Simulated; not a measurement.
## Single-point calculation of Ti$_{16}$O$_{31}$ (part 1 of 2)

System: Ti$_{16}$O$_{31}$ (defect cell, 47 atoms in the cell).
Method: DFT PBE, scalar-relativistic, plane waves, PAW, spin-polarised.

The structure derives from a Materials Project entry.

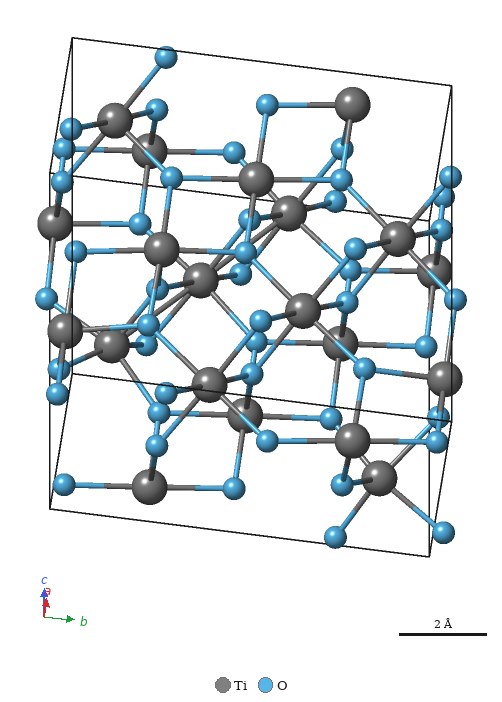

The structure as given in the input (ball-and-stick view of the cell of the calculation, seen at an oblique angle). Near neighbours in the crystal (not all of them lie inside the picture): Ti has 6 O at 1.90 to 2.07 Å; Ti has 6 O at 1.91 to 2.04 Å and 2 Ti at 2.76 to 2.81 Å; Ti has 5 O at 1.77 to 1.98 Å and 1 Ti at 2.81 Å; Ti has 5 O at 1.84 to 1.94 Å; O has 3 Ti at 1.77 to 2.07 Å.

### Results in brief

| quantity | value |
| --- | --- |
| outcome | converged |
| electrons treated | 378 |
| free energy | −57649.1536 eV |
| Fermi energy | 10.641 eV |
| gap on the k-point mesh | none (metallic) |
| net moment of the cell | 0.58 μB |
| integrated absolute moment | 0.74 μB |
| largest force (length of the vector) | 0.018 eV/Å |
| hardware | 4 threads of Arm Neoverse V1, 24 GiB of memory available, shared host |
| wall time | 4.5 min (CPU time 18 min) |
| peak memory | 4.3 GiB |

Notes on the run: the state was not tested for a lower one.

### Input
```yaml
crystal:
  lattice:
    - [0.0, 0.0, 6.574804]
    - [5.94632, -6.574738, 0.0]
    - [5.94632, 6.574738, 0.0]
  atoms:
    - { symbol: Ti, position: [0.7495330922, 0.6233499809, 0.3767803436], spin: 0.04 }
    - { symbol: Ti, position: [0.2499474264, 0.6156498559, 0.8668439863], spin: 0.01 }
    - { symbol: Ti, position: [0.2743444652, 0.1476547027, 0.3975746006], spin: 0.01 }
    - { symbol: Ti, position: [0.7486755396, 0.1275151314, 0.8725256182], spin: 0.03 }
    - { symbol: Ti, position: [0.2742694239, 0.8524209102, 0.1024323131], spin: 0.01 }
    - { symbol: Ti, position: [0.7507332667, 0.8729408157, 0.6261287218], spin: 0.03 }
    - { symbol: Ti, position: [0.7475676514, 0.3770100315, 0.1221322111], spin: 0.03 }
    - { symbol: Ti, position: [0.2498817938, 0.3832640843, 0.6343760551], spin: 0.01 }
    - { symbol: Ti, position: [0.6923157678, -0.0001840111, 0.2501788568], spin: 0.01 }
    - { symbol: Ti, position: [0.2479412056, -0.0003461977, 0.7497986196], spin: 0.04 }
    - { symbol: Ti, position: [0.2462472937, 0.5002393231, 0.2503579979], spin: 0.04 }
    - { symbol: Ti, position: [0.7485190863, 0.4998874731, 0.7503402283], spin: 0.03 }
    - { symbol: Ti, position: [0.2459665734, 0.2484792601, 0.0014885606], spin: 0.04 }
    - { symbol: Ti, position: [0.769310641, 0.249448769, 0.497733885], spin: 0.03 }
    - { symbol: Ti, position: [0.7692851763, 0.752408451, 0.0006312863], spin: 0.03 }
    - { symbol: Ti, position: [0.2489854836, 0.7511707955, 0.4989092142], spin: 0.04 }
    - { symbol: O, position: [0.55355443, 1.0002515289, 0.7499162805] }
    - { symbol: O, position: [0.5534376009, 0.5002127066, 0.249870335] }
    - { symbol: O, position: [0.0500606359, 0.5002524501, 0.7498778882] }
    - { symbol: O, position: [0.7536369596, 0.0244377261, 0.4651254906] }
    - { symbol: O, position: [0.2449803731, 0.0231914327, 0.9766654033] }
    - { symbol: O, position: [0.2499595527, 0.5291718547, 0.4727147715] }
    - { symbol: O, position: [0.7541402084, 0.5288277751, 0.9736852247] }
    - { symbol: O, position: [0.0589128698, 0.7492846249, -0.0010299646] }
    - { symbol: O, position: [0.5533545893, 0.750894532, 0.4991885568] }
    - { symbol: O, position: [0.5531193879, 0.2493455505, 0.0007684632] }
    - { symbol: O, position: [0.0589354151, 0.2509911719, 0.5008088759] }
    - { symbol: O, position: [0.7536133516, 0.2152646875, 0.2743278912] }
    - { symbol: O, position: [0.2497830215, 0.2228993772, 0.7790082731] }
    - { symbol: O, position: [0.2449604527, 0.7265936465, 0.2730095618] }
    - { symbol: O, position: [0.7542577354, 0.7239856899, 0.7787675019] }
    - { symbol: O, position: [0.2449118985, 0.2733821773, 0.2268611166] }
    - { symbol: O, position: [0.7542588444, 0.2763507402, 0.7211741022] }
    - { symbol: O, position: [0.7536393834, 0.7849230841, 0.2256065046] }
    - { symbol: O, position: [0.2501615912, 0.7773386885, 0.7208754571] }
    - { symbol: O, position: [0.2497420231, 0.4710199295, 0.0271435588] }
    - { symbol: O, position: [0.7542677178, 0.471293202, 0.5260194807] }
    - { symbol: O, position: [0.7536894335, 0.975707465, 0.0347545489] }
    - { symbol: O, position: [0.2451369778, 0.9770402809, 0.5234667995] }
    - { symbol: O, position: [0.9449669904, 0.7497298804, 0.5003981859] }
    - { symbol: O, position: [0.4579138931, 0.7435008089, 0.9934131882] }
    - { symbol: O, position: [0.4579091021, 0.2567098863, 0.5065807061] }
    - { symbol: O, position: [0.9448095698, 0.2505557763, 0.9995490973] }
    - { symbol: O, position: [0.9448757227, 0.500135355, 0.2499027313] }
    - { symbol: O, position: [0.4524565519, 0.5000291107, 0.7500149792] }
    - { symbol: O, position: [0.4118230209, -2.36359e-05, 0.2500386575] }
    - { symbol: O, position: [0.9449852085, 0.0001638401, 0.7499784161] }
magnetization:
  spin_polarized: true
basis:
  ecutwfc: 420
  fft_grid_basis: typed
kpoints:
  mp_grid: { grid: [2, 2, 2] }
hamiltonian:
  xc: pbe
  pseudopotentials: { kind: paw }
scf:
  occupations: { method: gaussian, width: 0.05 }
  n_extra_bands: 17
output:
  forces: true
  stress: false
  eigenvalues: true
  bader: false
  write_density: false
  volumetric_format: npy
  populations: true
  band_densities:
    - { e_range: [-0.25, 0.25] }
    - { e_range: [-1.2, 0.0] }
    - { e_range: [0.0, 1.2] }
  dos:
    e_range: [-30, 8]
    de: 0.02
    method: { smearing: { sigma: 0.03, scheme: gaussian } }
    projected: { site_lists: { O: [O], Ti: [Ti] } }
checkpoint:
  read: start.run
  write: ck
  compress: false
  write_wavefunctions: false
  write_every: 100000
```

Launched with:
```bash
dft run input.yaml --threads 4 --pin off --max-ram 10240MiB --backend cpu --events-out ev --progress --plain --runs-dir out
```

### What the program printed
```
Warning: the band count 206 (scf.n_extra_bands) hosts the net moment |M| = 0.4300 μB (N_el = 378) but caps the reachable moment at 2·n_bands − N_el = 34.0000 μB, below the 237 bands that the automatic rule leaves for it — a moment growing past the seed, or the majority channel's smearing tail, pins there with fewer empty majority states than that count leaves; raise or omit scf.n_extra_bands unless the cap is intended
Warning: checkpoint.read: spin seed differs: saved 04b1599e2093…, current f4eeee0314be…; the loaded state replaces the seed-built initial guess (but the starting_ns of a DFT+U solve that opens without the state's occupation matrices), so the run may converge into the producing seed's basin, or, where the symmetry group that follows from this deck's starting moments and starting_ns does not hold the saved magnetisation, lose that magnetisation at its first build. Where atoms have moved since the state was saved, this difference can also decide whether moments are moved with them. A self-consistent run of this deck without the state starts from its starting moments and, under a DFT+U term, its starting_ns
scf.n_extra_bands = 17 over 189 filled bands (N_el = 378.0): the run solves 206 bands
Engine: dft, aarch64-unknown-linux-gnu
Pseudopotentials: kind: paw
Pseudopotential: Ti, paw, valence charge 12, recommended cutoff 420 eV (normal), Ti.paw
Pseudopotential: O, paw, valence charge 6, recommended cutoff 420 eV (normal), O.paw
Functional definition: PBE
  parameter kappa = 0.804
  parameter beta = 0.06672455060314922
  exchange = pbe_x(kappa = kappa, mu = beta*pi^2/3)
  correlation = pbe_c(beta = beta)
Crystal: 47 atoms, lattice volume = 514.090 Å³
Basis set: ecut = 420 eV, 10071 PW (Γ), exchange–correlation on 90×120×120 points (8 copies of the dense FFT grid, shifted against one another)
Bands: 206, of which v1, the nominal top of the filled ones, is band 189 counted from 1 (188 counted from 0)
Symmetry: 1 space group operations
Space group: P1 (ITA 1), of the structure as read, at distance tolerance 8.0e-5 Å
Magnetic group: BNS 1.1 (UNI 1), of the structure as read, at distance tolerance 8.0e-5 Å
k-points: 8
Non-local potential: Ti, projectors of the file, l = 0: 3, l = 1: 2, l = 2: 3, l = 3: 1
Non-local potential: O, projectors of the file, l = 0: 2, l = 1: 2, l = 2: 1
PAW form: soft (Blöchl's): semilocal exchange-correlation on the pseudo side does not see the compensation charge
PAW one-centre angular grid: Ti, 590 points (default); XC on 64 Gauss nodes
PAW one-centre angular grid: O, 110 points (default); XC on 64 Gauss nodes
Initial density: read from a saved state, or passed on in memory by an earlier SCF of this step, an earlier step, the calling program or the single point that the run made first
Stability of the state it starts from, as read at its close in the collinear treatment: could not be told (lowest Ritz value 0.32 of the free energy's curvature over one without interaction, by its minimisation under no symmetry); its run was given moments
Starting moments: Σ|m| = 0.43 μB on 16 of 47 sites; this step starts from the density that it was given
Initial wavefunctions: pseudopotential atomic-orbital guess
Functional: x = pbe(κ = 0.804, μ = 0.2195149727645171), c = pbe(β = 0.06672455060314922)
iter 1 solved again at ethr=2.25e-8 eV; its pass at ethr=3.10e-3 eV (dr2=8.52e-5 eV) is discarded
SCF iter   1: F=—  HF=-57649.153571 eV  |F-HF|=—  |Δ(HF+E_count)|=         —  Δρ=3.59e-7 (↑3.59e-7 ↓2.05e-7)  dr2=1.35e-9  dr2_m=9.70e-11  M=0.576 μB ∫|m|=0.742 μB  β_m=0.30  ethr=2.25e-8  ⟨swp⟩=5.1  Hψ=24135  notcnv=0
eigensolver tolerance schedule: the retry pair's looser diagonalisation over-reported the residual by 62952.74 of it (diagonalisation noise at 0.84 of the residual, at the tolerance the schedule requests for it); recorded, not acted on — ethr = c·dr2/N_el stays at c = 1.0e-1
preconditioner: auto → Kerker (q_TF=auto, 2.592 Å⁻¹)  [metal: Δε(μ)=0.019 eV  Ē_g=8.839 eV  σ=0.050 eV  W_gap=0.20  n_scr=156 (ndim 8)  ℏωp=25.9 eV  f_vac=0.038  D(μ)=16.75/eV (n_scr^D=128)]
spin=Collinear: Kerker preconditioning applied to the charge; magnetization (m = ρ↑ − ρ↓) channel mixes plain (no charge-response kernel on spin).
SCF iter   2: F=-57649.153572 eV  HF=-57649.153572 eV  |F-HF|=2.55e-10  |Δ(HF+E_count)|=   1.19e-6  Δρ=2.19e-7 (↑8.86e-8 ↓2.19e-7)  dr2=3.35e-10  dr2_m=5.83e-11  M=0.576 μB ∫|m|=0.742 μB  ethr=1.00e-12  ⟨swp⟩=5.0  Hψ=10154  notcnv=0
SCF 1 converged in 2 iterations: F = -57649.153572 eV  dr2 = 3.35e-10
  greatest PAW one-centre occupation: 0.999 electrons in one spin orbital (limit 2), on the Ti atom at site 11 (counted from 0), in its partial waves of l = 0
NSCF: frozen V_eff on 8 k-points
SCF converged after 2 iterations
Magnetization: 0.5760 μB (189.2880 up, 188.7120 down)
Absolute magnetization: 0.7424 μB (∫|ρ↑−ρ↓|, with the PAW one-centre terms)
Spin contamination: 0.0082 ħ² per cell (⟨S²⟩ above its minimum at these occupations)
Per-site moments (μB) at R_I (Å): [(0.035085938729898535, 0.8105682376625183), (0.012581314330848763, 0.7866092291140879), (0.007172899002883237, 0.7307125445485109), (0.03462807662430958, 0.8098457819938197), (0.00716935990212431, 0.7306410267378276), (0.03491872339011379, 0.8064742459054436), (0.034437281121062646, 0.8071674592228366), (0.012586985033134261, 0.7867106260983513), (0.013143306178810531, 0.7607266825217237), (0.04482081815605642, 0.8092567941759957), (0.04462278507502193, 0.8094490827242141), (0.030673124084793727, 0.802954293074276), (0.04101133909220534, 0.8096247132909375), (0.025597443511363883, 0.7855859194161449), (0.025646863849046034, 0.7855988918716947), (0.04086825807418133, 0.807733126015817), (-0.0034066659417188497, 0.8098457819938197), (-0.0033437112833203803, 0.8100754478102978), (-0.0017341190782272412, 0.7866092291140879), (-0.0018787949824039182, 0.7996263083350974), (-0.0024207279142784443, 0.8156507444388938), (-0.002479303580630188, 0.8078516196579252), (-0.0027612009001269358, 0.8131133687752735), (-0.0014365578682155055, 0.7732663604829803), (-0.0032536341204517025, 0.811891838296837), (-0.0031211600465286256, 0.8071674592228366), (-0.0014348226748015383, 0.7733287406196084), (-0.0018234896010331963, 0.8013749139915033), (-0.002482211497028751, 0.8096247132909375), (-0.002492072602544859, 0.8152165714014424), (-0.0027244897357237264, 0.808572318572086), (-0.002413735458461787, 0.8154249303468191), (-0.0027522210128310093, 0.8138393254157184), (-0.0018831450614016536, 0.7994342195677915), (-0.0024871823524434287, 0.807733126015817), (-0.0024714113996173294, 0.8098467571675204), (-0.002725885641263742, 0.8084904113394357), (-0.001820284596220346, 0.8013293191574493), (-0.0025021384138345774, 0.8154536994403132), (-0.003308033695832897, 0.8064742459054436), (-0.000917343168506642, 0.7306410267378276), (-0.0009162533577725396, 0.7307125445485109), (-0.003326601357165631, 0.8119714663758668), (-0.0033426442713403513, 0.810608060739875), (-0.0018794191886695303, 0.7916751777739148), (-0.0008938276209268644, 0.7607266825217237), (-0.0032992958659171802, 0.810494471086034)]
Free energy (F): -57649.153572 eV
Harris-Foulkes:  -57649.153572 eV  (|F-HF|=2.55e-10)
Internal energy: -57649.132638 eV  (E = F + TS)
E sigma→0 (E₀):  -57649.143105 eV
Entropy (-TS):   -0.020934 eV (-0.445 meV/atom)
Fermi energy:    10.641340 eV
--- Per-component energies (eV) ---
  E_band       = -3303.107362
  E_kinetic    = 9785.266061
  E_local      = -25741.056368  (includes V_loc(G=0)·N_el)
  E_nonlocal   = 1534.508209
  E_hartree    = 9891.833858
  E_xc         = -3862.368802
  E_vxc        = -4890.318839  (∫ρ·V_xc dr)
  E_paw        = -21620.957088  (= ΣΔE_a)
  E_vpaw       = -3775.253643  (= ΣTr[D̂ρ^β])
  E_aug_tail   = 0.079308  (compensation charges beyond the density's cutoff)
  E_ewald      = -27636.437814
  E_smearing   = -0.020934  (= −TS)
  E_closure    = -0.000000  (closes the sum)
  Σ components = -57649.153572   (vs F -57649.153572, Δ=0.00e0)
--- Forces (eV/Å), atoms counted from 1 ---
  atom   1  Ti     0.00398727     0.00252552    -0.00495652
  atom   2  Ti    -0.00107626    -0.00585368    -0.01082650
  atom   3  Ti     0.00134738    -0.00117092     0.00020015
  atom   4  Ti     0.00056412    -0.00685711    -0.00457654
  atom   5  Ti     0.00412602    -0.00297060    -0.00120390
  atom   6  Ti     0.00215812     0.00637136    -0.00603056
  atom   7  Ti     0.00050345    -0.00604505    -0.00393576
  atom   8  Ti    -0.00103483    -0.00720022    -0.01022305
  atom   9  Ti     0.00242806     0.00667595     0.00501487
  atom  10  Ti    -0.00085354    -0.00085524     0.00693910
  atom  11  Ti    -0.00009982     0.00037562     0.00275996
  atom  12  Ti    -0.00130541    -0.00783212    -0.01358977
  atom  13  Ti     0.00069363     0.00913484    -0.00157836
  atom  14  Ti     0.00676135     0.00575504    -0.00743429
  atom  15  Ti    -0.00920397     0.00907850    -0.00536307
  atom  16  Ti    -0.00254372     0.00336944     0.00513456
  atom  17  O      0.00289839     0.00390808     0.00068647
  atom  18  O     -0.00485288     0.00471263     0.00793608
  atom  19  O     -0.00176638     0.00376753     0.01568727
  atom  20  O     -0.00130476    -0.00610558    -0.00330950
  atom  21  O     -0.00242383     0.00673873    -0.00140059
  atom  22  O     -0.00170565    -0.00231109     0.00224541
  atom  23  O      0.00802930    -0.00031042    -0.00235137
  atom  24  O      0.00013686     0.00344797     0.01045748
  atom  25  O     -0.00175009    -0.00419076     0.00004325
  atom  26  O     -0.00280930    -0.00083061     0.00778919
  atom  27  O     -0.00207433     0.00065153     0.01023137
  atom  28  O     -0.00042868     0.00091152    -0.00923446
  atom  29  O      0.00841220     0.00193184     0.00403120
  atom  30  O      0.00403040    -0.00572373    -0.00147913
  atom  31  O     -0.00458087    -0.00734987    -0.00176219
  atom  32  O      0.00220370     0.00839351    -0.00362493
  atom  33  O     -0.00549725     0.00217290    -0.00296229
  atom  34  O      0.00096632    -0.00552529    -0.00569056
  atom  35  O      0.00293745    -0.00207489    -0.00025462
  atom  36  O     -0.00373061     0.00025080     0.00355720
  atom  37  O      0.00490596    -0.00480038    -0.00281067
  atom  38  O      0.00309400     0.00120859    -0.00899035
  atom  39  O     -0.00166515    -0.00470336    -0.00167834
  atom  40  O     -0.00208572    -0.00137200    -0.00674956
  atom  41  O      0.00682881    -0.00124718     0.00987474
  atom  42  O     -0.01004256    -0.00218188     0.00967702
  atom  43  O     -0.00084232     0.00298859    -0.00042955
  atom  44  O     -0.00276544     0.00272020     0.00290247
  atom  45  O     -0.00161787    -0.00016840     0.01802941
  atom  46  O      0.00155172    -0.00107143    -0.00007198
  atom  47  O     -0.00050340     0.00166245    -0.00065979
  max |Σ_I F_I| component: 1.90e-5 eV/Å
--- Band table (eV; the first three rows and the last of 16) ---
```
